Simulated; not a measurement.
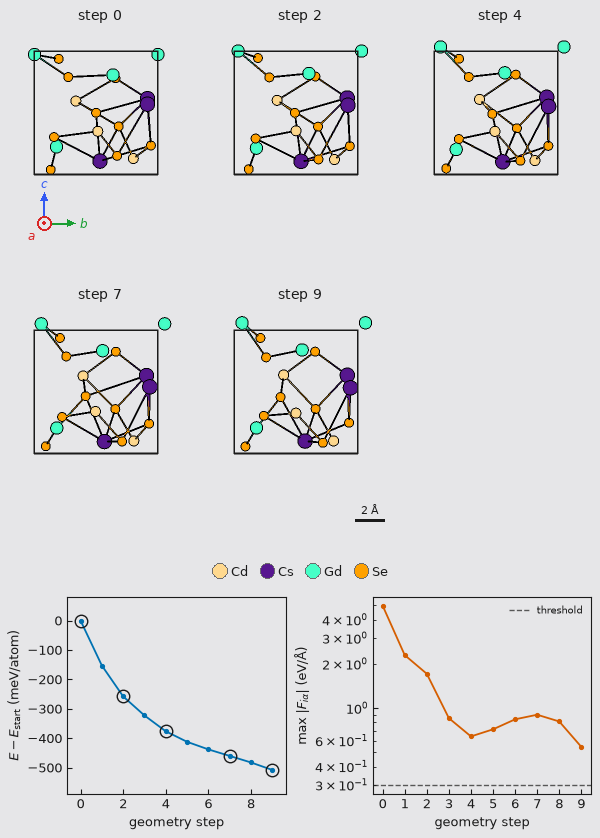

Frames of a relaxation of an amorphous cell of composition CsGdCdSe$_{3}$ (coarse preliminary run), marked on the history of the run. The picture is a ball-and-stick view of the cell of the calculation (origin shifted), seen along the a axis.

These are results of DFT PBEsol, scalar-relativistic, plane waves, PAW, not measurements.

Input
```yaml
crystal:
  lattice:
    - [8.7930079669, 0.0, 0.0]
    - [0.0, 8.7930079669, 0.0]
    - [0.0, 0.0, 8.7930079669]
  atoms:
    - { symbol: Cd, position: [0.1506531665, 0.8508732353, 0.4854973165] }
    - { symbol: Cd, position: [0.8487950163, 0.0288021067, 0.2405735094] }
    - { symbol: Cd, position: [0.1000586105, 0.316345829, 0.0201971152] }
    - { symbol: Cs, position: [0.4315333702, 0.0465589953, 0.9994628834] }
    - { symbol: Cs, position: [0.8220088218, 0.4311124189, 0.46042007] }
    - { symbol: Cs, position: [0.3745204336, 0.4315156156, 0.5053727556] }
    - { symbol: Gd, position: [0.2366405478, 0.6941348482, 0.1145402064], spin: 7.58 }
    - { symbol: Gd, position: [0.7836103778, 0.1519395045, 0.6976211042], spin: 7.58 }
    - { symbol: Gd, position: [0.7160433971, 0.5160909252, 0.8629782742], spin: 7.58 }
    - { symbol: Se, position: [0.7833016151, 0.7894444202, 0.6802298655] }
    - { symbol: Se, position: [0.1247875621, 0.1716124023, 0.6707938197] }
    - { symbol: Se, position: [0.8193631929, 0.1853934669, 0.0419849152] }
    - { symbol: Se, position: [0.764965549, 0.6736435765, 0.1936714275] }
    - { symbol: Se, position: [0.4174704446, 0.0149856247, 0.3906781459] }
    - { symbol: Se, position: [0.4218964157, 0.4590062482, 0.1253143744] }
    - { symbol: Se, position: [0.0025273132, 0.6473802288, 0.9296196959] }
    - { symbol: Se, position: [0.4186351145, 0.7118730957, 0.8275494907] }
    - { symbol: Se, position: [0.1202379893, 0.198073606, 0.280476293] }
basis:
  ecutwfc: 420
kpoints:
  mp_grid: { grid: [1, 1, 1] }
hamiltonian:
  xc: pbesol
scf:
  occupations: { method: gaussian, width: 0.1 }
  lower_state_search: "off"
  convergence: { dr2_threshold: 0.0001 }
output:
  forces: true
  stress: false
  eigenvalues: true
  populations: true
  hubbard: { sites: [{ species: Gd, l: f }] }
magnetization:
  spin_polarized: true
relax:
  adjacent_minimum: "off"
  f_tol: 0.3
  max_steps: 10
```

Launched with:
```bash
dft run input.yaml --threads 8 --pin off --max-ram 14336MiB --backend cpu --events-out ev --progress --plain --runs-dir out
```

What happens along the run?

The relaxation stopped without meeting its thresholds, so the last structure isn't shown to be converged. It used up its limit of 10 steps. Over 9 geometry steps the energy falls by 508 meV per atom. The largest force component goes from 5 to 0.54 eV/Å. The largest move is that of Se14, 1.29 Å roughly along [−1 −2 −1]. Largest moves by element: Se 1.29 Å, Gd 1.00 Å, Cd 0.70 Å, Cs 0.46 Å. The cell doesn't change. Some distances before and after: Gd8–Gd9 3.566 → 5.118 Å, Cd1–Gd8 4.572 → 3.294 Å, Gd7–Se14 4.048 → 2.848 Å, Cs6–Se14 3.818 → 5.005 Å. New bonds form, among them: Cs6–Se14 (another periodic image) (5.24 → 4.33 Å), Gd7–Se14 (4.05 → 2.85 Å). Bonds break, among them: Cs6–Se14 (3.82 → 5.00 Å). Bond angles that change, for instance: Gd8–Se12–Gd9 66.4° → 121.7°, Cd2–Se12–Gd8 136.5° → 98.1°, Se11–Cd1–Se14 76.6° → 114.5°. Cost: 47 s on 8 threads of Arm Neoverse V1, on a shared host, peak memory 1.2 GiB. From step 0 to 2: Gd atoms move most (0.39 Å), energy −258 meV per atom. From step 2 to 4: Gd9 moves most (0.39 Å), energy −119 meV per atom. From step 4 to 7: Se14 moves most (0.59 Å), energy −83.7 meV per atom. From step 7 to 9: Se14 moves most (0.39 Å), energy −47.7 meV per atom.
